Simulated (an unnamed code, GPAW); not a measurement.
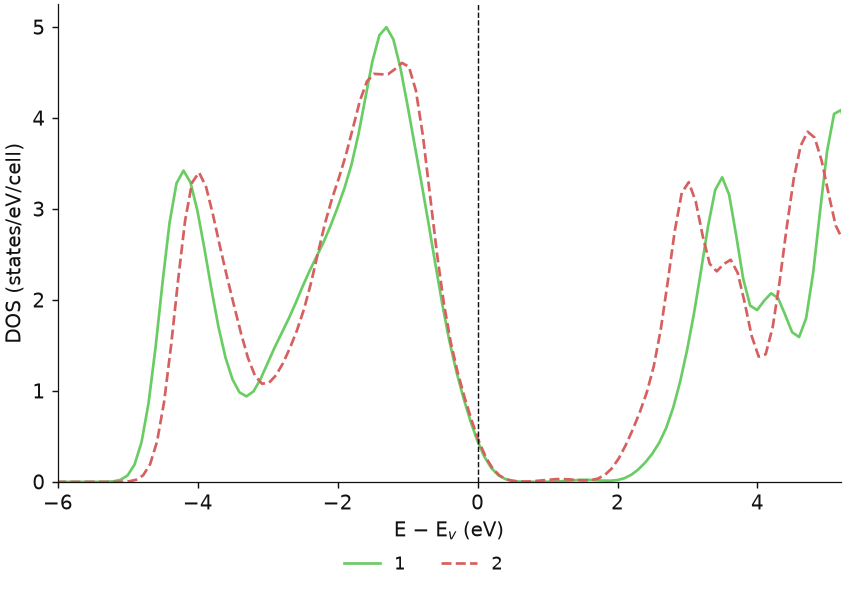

Total densities of states of wurtzite CdTe, space group P6_3mc, 4 atoms in the cell (a = 4.633 Å, c = 7.602 Å (hexagonal axes)), by two methods on the same cell. The DOS curves are built from the levels of the k mesh with Gaussians 0.55 eV wide, which also blur the band edges; ripples of that width can come from the mesh. Each is counted from its own valence-band top.

> Which curve is which? The methods: r2SCAN (GPAW), HSE06 (unnamed code).

1 is HSE06 (unnamed code); 2 is r2SCAN (GPAW). HSE06 (unnamed code) gives a gap of 1.54 eV and r2SCAN (GPAW) gives a gap of 1.19 eV.

Settings. HSE06 (unnamed code): unnamed-code PAW, no spin polarisation, no spin-orbit coupling, 6×6×4 k mesh, 420 eV cutoff, Fermi-Dirac smearing of 0.05 eV (unnamed code). r2SCAN (GPAW): GPAW PAW data sets (gpaw-data 1.2.1), no spin polarisation, no spin-orbit coupling, 6×6×3 k mesh, 600 eV cutoff, Fermi-Dirac smearing of 0.05 eV (GPAW).

Gaps are the smallest over all k points computed. The two runs differ in program as well. Spin-orbit coupling is left out, which matters for Te. The PAW data sets were made with another functional. The usual form of CdTe is zincblende. LDA, GGA and most meta-GGA functionals understate gaps.

Wall-clock times with 4 atoms in the input: HSE06 band structure in the unnamed code, 2.4 min on one NVIDIA H100 GPU, with 2 threads of AMD EPYC 7R13 (Zen 3). The times give a sense of scale. The hosts were shared, and the unnamed code was a development build.
